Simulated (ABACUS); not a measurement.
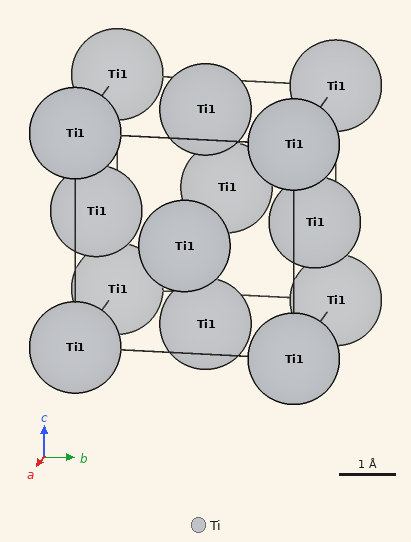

The input geometry (spheres-only view of the cell 4 times as large as that of the calculation, set on its symmetry axes, seen slightly off an axis; atoms are numbered from 1 in the order of the input).

# Ti: single-point calculation at one volume of an equation of state (part 1 of 2)

Ti (Fm-3m, 1 atom in the cell), computed with Kohn-Sham DFT of a periodic cell, PBE, PseudoDojo NC SR 0.4.1 PBE standard, no spin polarisation (ABACUS 3.10.1).

The structure derives from an entry of the Crystallography Open Database. It belongs to a series of runs on one base structure; here: volume scaled by 0.94.

### The input
```
INPUT_PARAMETERS
suffix              Ti
calculation         scf
basis_type          lcao
pseudo_dir          ./
orbital_dir         ./
symmetry            1
dft_functional      pbe
ecutwfc             100
pseudo_rcut         10
nspin               1
nbands              10
ks_solver           genelpa
smearing_method     fd
smearing_sigma      0.00367493
scf_thr             1e-07
scf_nmax            100
mixing_type         broyden
mixing_beta         0.7
cal_force           1
cal_stress          1
out_mul             1
```

### File STRU
```
ATOMIC_SPECIES
Ti 47.8670 Ti.upf

NUMERICAL_ORBITAL
Ti_confined-atom_7au_4s3p3d1f.orb

LATTICE_CONSTANT
1.8897261246

LATTICE_VECTORS
0.0000000000 1.9885598007 1.9885598007
1.9885598007 0.0000000000 1.9885598007
1.9885598007 1.9885598007 0.0000000000

ATOMIC_POSITIONS
Direct

Ti
0.0
1
0.0000000000 0.0000000000 0.0000000000 1 1 1
```

### File KPT
```
K_POINTS
0
Gamma
11 11 11 0 0 0
```

Launched with:
```bash
OMP_NUM_THREADS=1 mpirun -np 4 abacus > log
```

### The program's output
```
ABACUS v3.10.1

               Atomic-orbital Based Ab-initio Computation at UStc

 ------------------------------------------------------------------------------------

 READING GENERAL INFORMATION
                           global_out_dir = OUT.Ti/
                           global_in_card = INPUT
                               pseudo_dir = ./
                              orbital_dir = ./
                                    DSIZE = 4
                                    GSIZE = 1

 READING UNITCELL INFORMATION
                                    ntype = 1
                  lattice constant (Bohr) = 1.88973
              lattice constant (Angstrom) = 1

 READING ATOM TYPE 1
                               atom label = Ti
                      L=0, number of zeta = 4
                      L=1, number of zeta = 3
                      L=2, number of zeta = 3
                      L=3, number of zeta = 1
             number of atom for this type = 1

                        TOTAL ATOM NUMBER = 1
DIRECT COORDINATES
    atom                   x                   y                   z     mag                  vx                  vy                  vz
taud_Ti1            0.0000000000        0.0000000000        0.0000000000  0.0000        0.0000000000        0.0000000000        0.0000000000

                          Volume (Bohr^3) = 106.131
                             Volume (A^3) = 15.727

 Lattice vectors: (Cartesian coordinate: in unit of a_0)
                   +0            +1.98856            +1.98856
             +1.98856                  +0            +1.98856
             +1.98856            +1.98856                  +0
 Reciprocal vectors: (Cartesian coordinate: in unit of 2 pi/a_0)
            -0.251438           +0.251438           +0.251438
            +0.251438           -0.251438           +0.251438
            +0.251438           +0.251438           -0.251438
 The esolver type has been set to : ksdft_lcao

                PAO radial cut off (Bohr) = 10

 Read in pseudopotential file is Ti.upf
                     pseudopotential type = NC
          exchange-correlation functional = PBE
                 nonlocal core correction = 1
                        valence electrons = 12
                                     lmax = 2
                           number of zeta = 4
                     number of projectors = 6
                           L of projector = 0
                           L of projector = 0
                           L of projector = 1
                           L of projector = 1
                           L of projector = 2
                           L of projector = 2
     initial pseudo atomic orbital number = 10

 SETUP THE ELECTRONS NUMBER
            electron number of element Ti = 12
      total electron number of element Ti = 12
            AUTOSET number of electrons:  = 12
                           occupied bands = 6
                                   NLOCAL = 35
                                   NBANDS = 10
                                   NBANDS = 10
                                   NLOCAL = 35

%%%%%%%%%%%%%%%%%%%%%%%%%%%%%%%%%%%%%%%%%%%%%%%%%%%%%%%%%%%%%%%%%%%%%%%%%%%%%%%%%%%%%%%%%%%%%%%%%%%%%%%%%%
 Warning: the number of valence electrons in pseudopotential > 4 for Ti: [Ar] 3d2 4s2
 Pseudopotentials with additional electrons can yield (more) accurate outcomes, but may be less efficient.
 If you're confident that your chosen pseudopotential is appropriate, you can safely ignore this warning.
%%%%%%%%%%%%%%%%%%%%%%%%%%%%%%%%%%%%%%%%%%%%%%%%%%%%%%%%%%%%%%%%%%%%%%%%%%%%%%%%%%%%%%%%%%%%%%%%%%%%%%%%%%

 SETUP THE PLANE WAVE BASIS
 energy cutoff for charge/potential (unit:Ry) = 400
            fft grid for charge/potential = [ 36, 36, 36 ]
                        fft grid division = [ 3, 3, 3 ]
        big fft grid for charge/potential = [ 12, 12, 12 ]
                                     nbxx = 432
                                     nrxx = 11664

 SETUP PLANE WAVES FOR CHARGE/POTENTIAL
                    number of plane waves = 14331
                         number of sticks = 769

 PARALLEL PW FOR CHARGE/POTENTIAL
     PROC   COLUMNS(POT)             PW
        1            192           3582
        2            193           3585
        3            192           3581
        4            192           3583
 --------------- sum -------------------
        4            769          14331
                            number of |g| = 192
                                  max |g| = 36.0993
                                  min |g| = 0.189664

----------- Double Check Mixing Parameters Begin ------------
mixing_type: broyden
mixing_beta: 0.7
mixing_gg0: 1
mixing_gg0_min: 0.1
mixing_ndim: 8
----------- Double Check Mixing Parameters End ------------

 LATTICE VECTORS: (CARTESIAN COORDINATE: IN UNIT OF A0)
                   +0            +1.98856            +1.98856
             +1.98856                  +0            +1.98856
             +1.98856            +1.98856                  +0
                       right hand lattice = 1
                                   NORM_A = 2.81225
                                   NORM_B = 2.81225
                                   NORM_C = 2.81225
                           ALPHA (DEGREE) = 60
                           BETA  (DEGREE) = 60
                           GAMMA (DEGREE) = 60

 The lattice vectors have been changed (STRU_SIMPLE.cif)

(for optimal symmetric configuration:)
                             BRAVAIS TYPE = 3
                     BRAVAIS LATTICE NAME = 03. Cubic F (face-centered)
                                    ibrav = 3
                                    IBRAV = 3
                                  BRAVAIS = FACE CENTERED CUBIC
                       LATTICE CONSTANT A = 3.97712
Original cell was already a primitive cell.
                        ROTATION MATRICES = 48
              PURE POINT GROUP OPERATIONS = 48
                   SPACE GROUP OPERATIONS = 48
                              POINT GROUP = O_h
               POINT GROUP IN SPACE GROUP = O_h

 SETUP K-POINTS
                                    nspin = 1
                   Input type of k points = Monkhorst-Pack(Gamma)
                                   nkstot = 1331
                       right hand lattice = 1
(for reciprocal lattice: )
                             BRAVAIS TYPE = 2
                     BRAVAIS LATTICE NAME = 02. Cubic I (body-centered)
                                    ibrav = 2
                       right hand lattice = 1
(for k-lattice: )
                             BRAVAIS TYPE = 2
                     BRAVAIS LATTICE NAME = 02. Cubic I (body-centered)
                                    ibrav = 2
                       right hand lattice = 1
                        ROTATION MATRICES = 48
                               nkstot_ibz = 56
K-POINTS REDUCTION ACCORDING TO SYMMETRY
     IBZ    DIRECT_X    DIRECT_Y    DIRECT_Z  WEIGHT  ibz2bz
       1  0.00000000  0.00000000  0.00000000  0.0008       0
       2  0.09090909  0.09090909  0.09090909  0.0060       1
       3  0.18181818  0.18181818  0.18181818  0.0060       2
       4  0.27272727  0.27272727  0.27272727  0.0060       3
       5  0.36363636  0.36363636  0.36363636  0.0060       4
       6  0.45454545  0.45454545  0.45454545  0.0060       5
       7  0.09090909  0.09090909  0.00000000  0.0045      12
       8  0.18181818  0.18181818  0.09090909  0.0180      13
       9  0.27272727  0.27272727  0.18181818  0.0180      14
      10  0.36363636  0.36363636  0.27272727  0.0180      15
      11  0.45454545  0.45454545  0.36363636  0.0180      16
      12 -0.45454545  0.45454545  0.45454545  0.0180      17
      13  0.45454545  0.36363636  0.36363636  0.0180      18
      14  0.36363636  0.27272727  0.27272727  0.0180      19
      15  0.27272727  0.18181818  0.18181818  0.0180      20
      16  0.18181818  0.09090909  0.09090909  0.0090      21
      17  0.18181818  0.18181818  0.00000000  0.0045      24
      18  0.27272727  0.27272727  0.09090909  0.0180      25
      19  0.36363636  0.36363636  0.18181818  0.0180      26
      20  0.45454545  0.45454545  0.27272727  0.0180      27
      21 -0.36363636  0.45454545  0.45454545  0.0180      28
      22 -0.45454545  0.36363636  0.36363636  0.0180      29
      23  0.45454545  0.27272727  0.27272727  0.0180      30
      24  0.36363636  0.18181818  0.18181818  0.0090      31
      25  0.27272727  0.27272727  0.00000000  0.0045      36
      26  0.36363636  0.36363636  0.09090909  0.0180      37
      27  0.45454545  0.45454545  0.18181818  0.0180      38
      28 -0.27272727  0.45454545  0.45454545  0.0180      39
      29 -0.36363636  0.36363636  0.36363636  0.0180      40
      30 -0.45454545  0.27272727  0.27272727  0.0090      41
[... 26 further k points ...]

                               nkstot now = 56
[... K-POINTS DIRECT COORDINATES: 56 rows ...]

           k-point number in this process = 56
       minimum distributed K point number = 56
[... stars of the k points ...]

[... K-POINTS CARTESIAN COORDINATES: 56 rows ...]

[... K-POINTS DIRECT COORDINATES: 56 rows ...]

 SETUP PLANE WAVES FOR WAVE FUNCTIONS
     energy cutoff for wavefunc (unit:Ry) = 100
              fft grid for wave functions = [ 36, 36, 36 ]
                    number of plane waves = 2637
                         number of sticks = 253

 PARALLEL PW FOR WAVE FUNCTIONS
     PROC   COLUMNS(POT)             PW
        1             63            659
        2             63            659
        3             63            659
        4             64            660
 --------------- sum -------------------
        4            253           2637

 SET NONLOCAL PSEUDOPOTENTIAL PROJECTORS
 max number of nonlocal projetors among all species is 6

 -------------------------------------------
 SELF-CONSISTENT
 -------------------------------------------

 SETUP SEARCHING RADIUS FOR PROGRAM TO SEARCH ADJACENT ATOMS
                  longest orb rcut (Bohr) = 7
   longest nonlocal projector rcut (Bohr) = 1.7
                     search radius (Bohr) = 17.4
              searching radius is (Bohr)) = 17.4
         searching radius unit is (Bohr)) = 1.89
                         PeriodicBoundary = 1
                        Radius(unit:lat0) = 9.21
                                   glayer = [ 6, 6, 6 ]
                             glayer_minus = [ 5, 5, 5 ]

Find the coordinate range of the input atom(unit:lat0).
                                  min_tau = [ -19.9, -19.9, -19.9 ]
                                  max_tau = [ 19.9, 19.9, 19.9 ]
                                BoxNumber = [ 11, 11, 11 ]

 SETUP EXTENDED REAL SPACE GRID FOR GRID INTEGRATION
                          real space grid = [ 36, 36, 36 ]
                 big cell numbers in grid = [ 12, 12, 12 ]
             meshcell numbers in big cell = [ 3, 3, 3 ]
                        extended fft grid = [ 20, 20, 20 ]
                dimension of extened grid = [ 53, 53, 53 ]
                            UnitCellTotal = 125
              Atom number in sub-FFT-grid = 1
    Local orbitals number in sub-FFT-grid = 35
                                ParaV.nnr = 30132
                                 init_chg = atomic

 LCAO ALGORITHM --------------- ION=   1  ELEC=   1--------------------------------

 Density error is 0.0461822377254
----------------------------------------------------------
     Energy           Rydberg                 eV
----------------------------------------------------------
 E_KohnSham     -118.6910688265      -1614.8748377501
 E_Harris       -120.0640320338      -1633.5549605142
 E_Fermi        1.1293298105         15.3653203435
----------------------------------------------------------

 LCAO ALGORITHM --------------- ION=   1  ELEC=   2--------------------------------

 Density error is 0.0164845599185
----------------------------------------------------------
     Energy           Rydberg                 eV
----------------------------------------------------------
 E_KohnSham     -118.7001057148      -1614.9977909235
 E_Harris       -118.1589085622      -1607.6344259063
 E_Fermi        1.0845897030         14.7565999533
----------------------------------------------------------
```
